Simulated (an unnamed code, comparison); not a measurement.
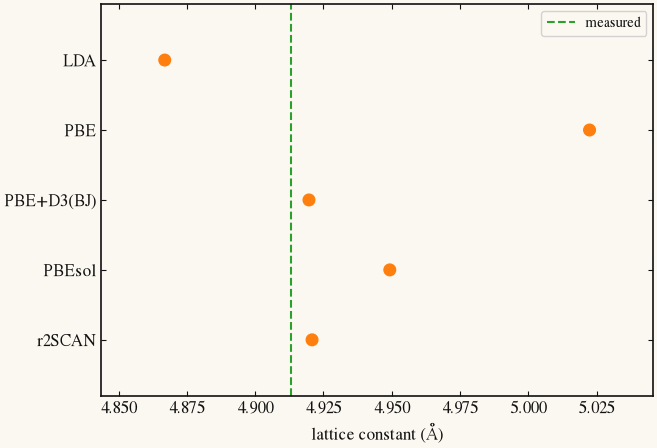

Plotted: lattice constant a (P3_121, standard setting, hexagonal axes) by several levels of theory beside the measured value for SiO₂ (alpha-quartz), space group P3_121 (No. 152).

Method: density functional and related methods for the ideal system with static nuclei, beside a published experiment (unnamed code).

The measurement: powder XRD, Cu K-alpha; natural quartz in pure siliceous rock, Bafangshan-Erlihe deposit.

Settings: LDA: 420 eV, k mesh 6×6×4, own relaxed cell; PBE: 420 eV, k mesh 6×6×4, own relaxed cell; PBE+D3(BJ): 420 eV, k mesh 6×6×4, own relaxed cell; PBEsol: 420 eV, k mesh 6×6×4, own relaxed cell; r2SCAN: 500 eV, k mesh 6×6×4, own relaxed cell.

> What is the measured value?

The measured value is 4.913 Å.

> Which level comes nearest, and how far is each from the measurement?

About equally near: PBE+D3(BJ); r2SCAN. From nearest to farthest: PBE+D3(BJ) 4.920 (+0.1 %); r2SCAN 4.921 (+0.2 %); PBEsol 4.949 (+0.7 %); LDA 4.867 (−0.9 %); PBE 5.022 (+2.2 %) (values in Å).

> Do the levels err to one side?

The measurement lies within the span of the levels: LDA falls short and PBE overshoots, the usual pattern of over- and underbinding.

Caveats: about the measurement: Natural siliceous rock with two quartz components and impurities; no refinement or uncertainty given; value identical to standard alpha-quartz, possibly a reference-card match; about the measurement and the calculation: same hexagonal cell edge of alpha-quartz; measured on natural rock, presumably at room temperature, against static nuclei, and possibly a reference-card value; runs made as convergence tests (coarser mesh, lower cutoff, thinner slab) are left out here.

Notes kept with the whole set of runs made for this paper; some concern runs or levels that aren't shown here:
- Warning in the output of PBE, cutoff lowered to 240 eV probe on 6×6×4, PBE, cutoff lowered to 240 eV prerelax on 6×6×4, PBE, cutoff lowered to 240 eV relax on 6×6×4, PBE, cutoff lowered to 240 eV tight on 6×6×4, PBE, cutoff lowered to 240 eV gamma on 6×6×4: Warning: basis.ecutwfc = 240 eV is below the records' recommended 420 eV, and the density's cutoff is lower with it unless basis.ecutrho_ratio is high enough to keep the records' density cutoff: compare with a run at a higher cutoff
- Warning in the output of PBE, coarse k mesh gamma on 3×3×2: WARN: field response: ε∞ stands inside a basis, on 4×4×2 points; the force constants stand on the 3×3×2 k-mesh, whose period is 12.74 times the interband length at k = (0.0000, 0.0000, 0.0000), direct gap 6.012 eV, under 14: take them and everything formed from them as unconverged, and compare with a denser kpoints.mp_grid
- The levels marked 'coarse k mesh' or 'cutoff lowered' are unconverged on purpose, to show what the saving costs.
- The runs used are flagged as follows: the cutoff lies below the one recommended for the datasets (PBE, cutoff lowered to 240 eV probe on 6×6×4, PBE, cutoff lowered to 240 eV prerelax on 6×6×4, PBE, cutoff lowered to 240 eV relax on 6×6×4, PBE, cutoff lowered to 240 eV tight on 6×6×4); the k mesh is coarse for the response to a field (PBE, coarse k mesh gamma on 3×3×2).

Time and hardware: 19 of the runs behind this (unnamed code) took 2.4 s to 2.7 min of wall time each (median 27 s), on 1 to 4 threads of Arm Neoverse V1 or Arm Neoverse V2. Among them: PBEsol single point (9 atoms), 2.4 s on 4 threads; PBE single point (2 runs, 9 atoms), 4.3 to 8.1 s each on one thread; PBE+D3(BJ) cell relaxation (9 atoms), 24 s on 4 threads; LDA cell relaxation (9 atoms), 27 s on 4 threads; PBE cell relaxation (6 runs, 9 atoms), 20 s to 1.9 min each on 1 to 4 threads; PBEsol phonon run, 91 s on 4 threads. Launch command of the longest: `dft run input.yaml --threads 1 --pin off --max-ram 2560MiB --backend cpu --events-out ev --progress --plain --runs-dir out`. This isn't a like-for-like benchmark. The hosts were shared, so the times are rough. The unnamed code was a development build.
